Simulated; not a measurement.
## InCl: band-structure calculation (part 2 of 2)

Continued. System: InCl (4 atoms in the cell). Method: DFT, HSE06, plane waves, PAW, no spin polarisation; cutoff 420 eV, 4×4×4 k-mesh, fixed occupations. The structure derives from a Materials Project entry. The geometry comes from this level: r2scan-rvv10 (a point of a series of strains). It belongs to a series of runs on one base structure; here: uniaxial_x strain -1.3%.

Geometry of the input (Å; fractional positions):
```
2.0669  -6.0586  0.0000
2.0669  6.0586  0.0000
0.0000  0.0000  4.4321
In 0.3934  0.6066  0.7500
In 0.6066  0.3934  0.2500
Cl 0.8388  0.1612  0.2500
Cl 0.1612  0.8388  0.7500
```

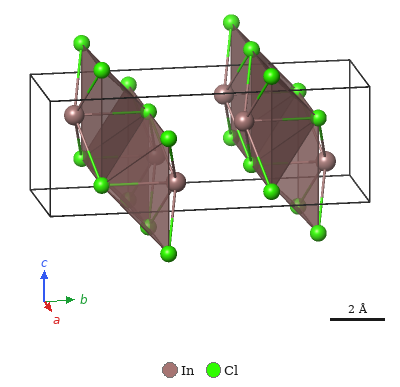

Fig. 1: The structure (polyhedral view of the cell 2 times as large as that of the calculation, set on its symmetry axes, seen slightly off an axis; polyhedra are completed across the faces of the cell).

Output, continued
```
  k-point 2: bands = ["-11.4283", "-11.4283", "-10.2267", "-10.2267", "-10.1947", "-10.1947", "-10.1361", "-10.1361", "-10.1205", "-10.1205", "-10.0214", "-10.0214", "-0.7492", "-0.7492", "1.2023", "1.2023", "1.9801", "1.9801", "4.3032", "4.3032", "8.7043", "8.7043", "10.5308", "10.5308", "11.4889"]
  k-point 20: bands = ["-11.4024", "-11.4024", "-10.1977", "-10.1977", "-10.1857", "-10.1857", "-10.1290", "-10.1290", "-10.1151", "-10.1151", "-10.1022", "-10.1022", "-1.1816", "-1.1816", "1.9549", "1.9549", "2.0021", "2.0021", "4.4055", "4.4055", "8.1970", "8.1970", "10.9087", "10.9087", "11.2642"]
```

File bands.tsv
```
# k_distance	band_0	band_1	band_2	band_3	band_4	band_5	band_6	band_7	band_8	band_9	band_10	band_11	band_12	band_13	band_14	band_15	band_16	band_17	band_18	band_19	band_20	band_21	band_22	band_23	band_24
# fermi_ev = 5.922988
# lock_threshold_ev = 1e-6
# [0, 0, 0] at k_distance = 0.000000
# [-0.5, 0.5, 0] at k_distance = 0.518535
# [-0.2798870386, 0.7201129614, 0] at k_distance = 1.187644
# [0.2798870386, 0.2798870386, 0] at k_distance = 1.737093
# [0, 0, 0.5] at k_distance = 2.844485
# [0.2798870386, 0.2798870386, 0.5] at k_distance = 3.695298
# [-0.2798870386, 0.7201129614, 0.5] at k_distance = 4.244747
# [-0.5, 0.5, 0.5] at k_distance = 4.913856
# [0, 0.5, 0] at k_distance = 5.984927
# [0.2239096309, 0.2239096309, 0] at k_distance = 6.256054
# [0.260417, 0.260417, 0] at k_distance = 6.367031
# [0.208333, 0.210938, 0] at k_distance = 6.521405
# levels_relative_to = fermi_ev
# free_energy_ev = -13366.949074
# largest_residual_norms_ev = 1.999e-4 2.226e-4 4.053e-4 3.900e-4 3.819e-4 3.669e-4 3.274e-4 3.205e-4 3.236e-4 3.099e-4 2.548e-4 2.713e-4 5.228e-4 5.310e-4 8.550e-4 6.760e-4 6.949e-4 6.515e-4 9.914e-4 1.209e-3 1.031e-3 1.367e-3 1.783e-3 1.781e-3 1.490e-3
0.000000	-17.613488	-17.301878	-16.163751	-16.155493	-16.106144	-16.098600	-16.078440	-16.069810	-16.045204	-16.042093	-15.960515	-15.807566	-5.886612	-5.322732	-5.034020	-4.873879	-4.507253	-3.972066	-3.883907	-1.361446	3.928840	4.552529	4.970251	5.317822	6.889624
0.518535	-17.552985	-17.297032	-16.149349	-16.138581	-16.136988	-16.101746	-16.090148	-16.084807	-16.066677	-16.031958	-15.976902	-15.838953	-6.973644	-5.149716	-4.870039	-4.642448	-4.143393	-3.762506	-2.165241	-2.162414	2.297695	3.963694	5.206247	5.498840	5.696246
1.187644	-17.318028	-17.284702	-16.153935	-16.127568	-16.119000	-16.104282	-16.096173	-16.093732	-16.039734	-15.987276	-15.967264	-15.957872	-7.259694	-6.252907	-4.493169	-4.203043	-4.089695	-3.951906	-2.406267	-0.036894	1.816228	2.585183	3.045600	3.945660	5.276635
1.737093	-17.318028	-17.284702	-16.153935	-16.127568	-16.119000	-16.104282	-16.096173	-16.093732	-16.039734	-15.987276	-15.967264	-15.957872	-7.259694	-6.252907	-4.493169	-4.203043	-4.089695	-3.951906	-2.406267	-0.036894	1.816228	2.585183	3.045600	3.945660	5.276635
2.844485	-17.351296	-17.351296	-16.149652	-16.149652	-16.117687	-16.117687	-16.059053	-16.059053	-16.043449	-16.043449	-15.944423	-15.944423	-6.672142	-6.672142	-4.720714	-4.720714	-3.942893	-3.942893	-1.619825	-1.619825	2.781307	2.781307	4.607763	4.607763	5.565915
3.695298	-17.375819	-17.375819	-16.130146	-16.130146	-16.083604	-16.083604	-16.061071	-16.061071	-16.018259	-16.018259	-15.842136	-15.842136	-5.820108	-5.820108	-5.559794	-5.559794	-4.383451	-4.383451	-2.401424	-2.401424	2.711236	2.711236	4.226214	4.226214	7.339986
4.244747	-17.375819	-17.375819	-16.130146	-16.130146	-16.083604	-16.083604	-16.061071	-16.061071	-16.018259	-16.018259	-15.842136	-15.842136	-5.820108	-5.820108	-5.559794	-5.559794	-4.383451	-4.383451	-2.401424	-2.401424	2.711236	2.711236	4.226214	4.226214	7.339986
4.913856	-17.325342	-17.325342	-16.120705	-16.120705	-16.108718	-16.108718	-16.052028	-16.052028	-16.038103	-16.038103	-16.025150	-16.025150	-7.104611	-7.104611	-3.968041	-3.968041	-3.920878	-3.920878	-1.517501	-1.517501	2.274061	2.274061	4.985733	4.985733	5.341209
5.984927	-17.309267	-17.289964	-16.154438	-16.130051	-16.113514	-16.103813	-16.093729	-16.085167	-16.045976	-15.996321	-15.965836	-15.952319	-7.157045	-6.396860	-4.333032	-4.190777	-4.169898	-4.099501	-2.324895	-0.076783	1.687221	2.590631	3.121505	4.145490	5.073263
6.256054	-17.340512	-17.272725	-16.156693	-16.127033	-16.105729	-16.105238	-16.094230	-16.092693	-16.040809	-15.999213	-15.964605	-15.945467	-7.064203	-6.339972	-4.787549	-4.270138	-4.023346	-3.931048	-2.265665	-0.125431	1.375122	2.792318	3.236821	4.587004	5.057119
6.367031	-17.299799	-17.298276	-16.154909	-16.128101	-16.114277	-16.103571	-16.095108	-16.094632	-16.039403	-15.974132	-15.973433	-15.966270	-7.215332	-6.307640	-4.575721	-4.139693	-4.131529	-3.938792	-2.353260	0.011860	1.605001	2.535350	3.078687	4.180299	5.155935
6.521405	-17.360304	-17.266954	-16.157364	-16.125904	-16.107137	-16.102827	-16.093365	-16.091600	-16.041866	-16.007608	-15.964035	-15.933176	-6.980759	-6.327230	-4.881954	-4.331444	-3.991863	-3.936286	-2.256456	-0.232115	1.358082	2.988249	3.328209	4.721184	5.065474
```

File rho_z.tsv
```
# z_ang	rho[e/angstrom^3]
# format = dft-planar-average/11
# lattice	2.066943326	-6.058596125	0.000000000
# lattice	2.066943326	6.058596125	0.000000000
# lattice	0.000000000	0.000000000	4.432111333
# sites	4
# site	49	2.066943326	1.291644137	3.324083500
# site	49	2.066943326	-1.291644137	1.108027833
# site	17	2.066943326	-4.105281937	1.108027833
# site	17	2.066943326	4.105281937	3.324083500
0.000000	1.257072e-1
0.147737	1.379719e-1
0.295474	1.776995e-1
0.443211	2.514508e-1
0.590948	3.580853e-1
0.738685	4.792413e-1
0.886422	5.860098e-1
1.034159	6.492768e-1
1.181896	6.492768e-1
1.329633	5.860098e-1
1.477370	4.792413e-1
1.625107	3.580853e-1
1.772845	2.514508e-1
1.920582	1.776995e-1
2.068319	1.379719e-1
2.216056	1.257072e-1
2.363793	1.379719e-1
2.511530	1.776995e-1
2.659267	2.514508e-1
2.807004	3.580853e-1
2.954741	4.792413e-1
3.102478	5.860098e-1
3.250215	6.492768e-1
3.397952	6.492768e-1
3.545689	5.860098e-1
3.693426	4.792413e-1
3.841163	3.580853e-1
3.988900	2.514508e-1
4.136637	1.776995e-1
4.284374	1.379719e-1
```

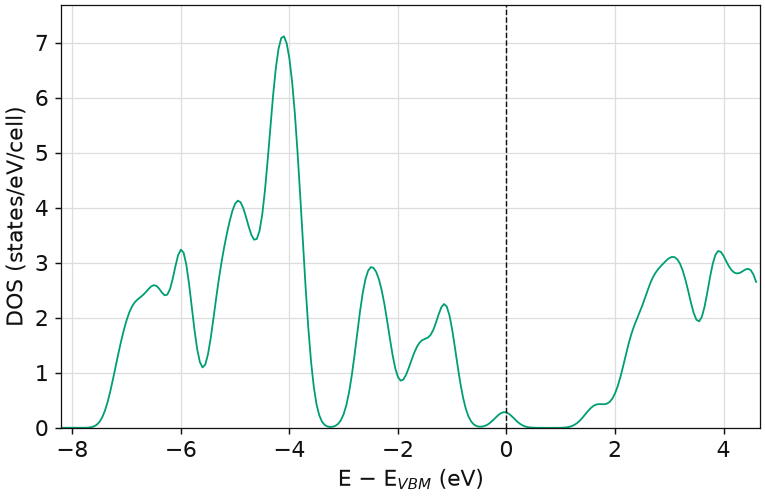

Fig. 2: Density of states (the curve is built from the levels of the k mesh with Gaussians 0.4 eV wide, which also blur the band edges), with energies from the valence-band top. There is a gap of 1.51 eV on the k-point mesh. Small ripples come from the finite k-point mesh.

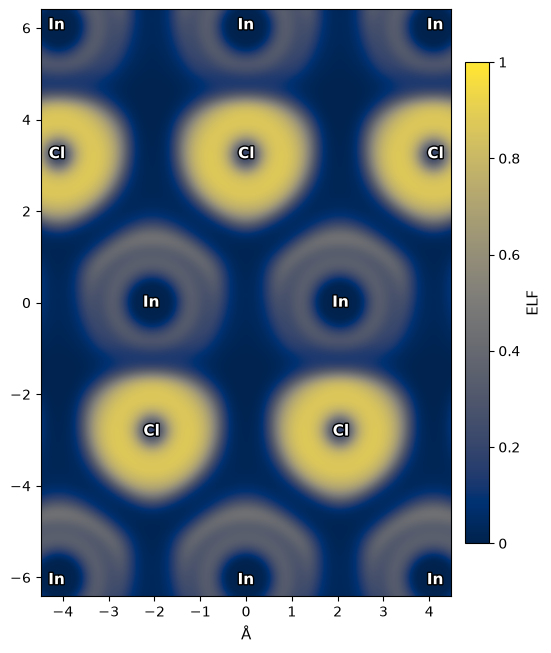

Fig. 3: ELF on the (001) plane of the conventional cell. In–Cl (2.81 Å): the ELF peaks at about 0.85 in the valence shell of Cl, 0.8 Å from its nucleus, and drops to about 0.15 between the two atoms (a largely ionic contact). The plotted fields are those of the smooth pseudo-waves, so they aren't physical inside the PAW spheres.

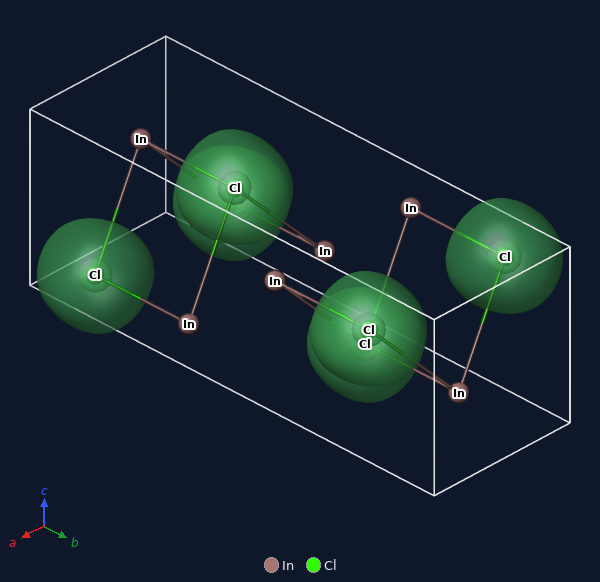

Fig. 4: Isosurface of the ELF at 0.65 (green), seen at an oblique angle. Only the valence region is drawn (cores and ρ < 0.01 e/Å³ removed). Sticks mark near contacts. The outline is the cell set on symmetry axes. Values along some short contacts: In–Cl (2.81 Å): the ELF peaks at about 0.85 in the valence shell of Cl, 0.8 Å from its nucleus, and drops to about 0.15 between the two atoms (ionic bonding with no shared pair).

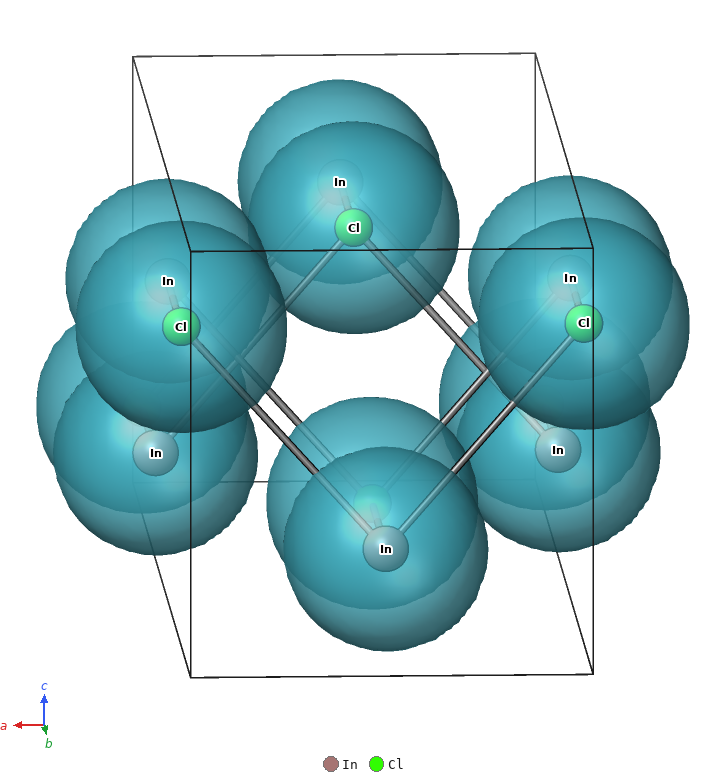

Fig. 5: Isosurface of the valence charge density (pseudo) at 0.4 e/Å³ (cyan), seen at an oblique angle. Sticks mark near contacts. The outline is the cell set on symmetry axes. At this value the density breaks into separate islands; it holds about 75 % of the electrons treated as valence (semicore included). It is pinched off along the In–Cl (2.81 Å) and In–Cl (3.10 Å) contacts. On the grid the lowest density along these lines, outside the cores, is 0.22 e/Å³ (In–Cl, 2.81 Å) and 0.13 e/Å³ (In–Cl, 3.10 Å).

Timing: the HSE06 single point behind this (4 atoms in its input) needed 94 s (wall time) on 4 threads of Arm Neoverse V2, with a peak memory of 2 GiB. Command: `dft run input.yaml --threads 4 --pin off --max-ram 4608MiB --backend cpu --events-out ev --progress --plain --runs-dir out`. The host was shared with other jobs. The program was a development build.
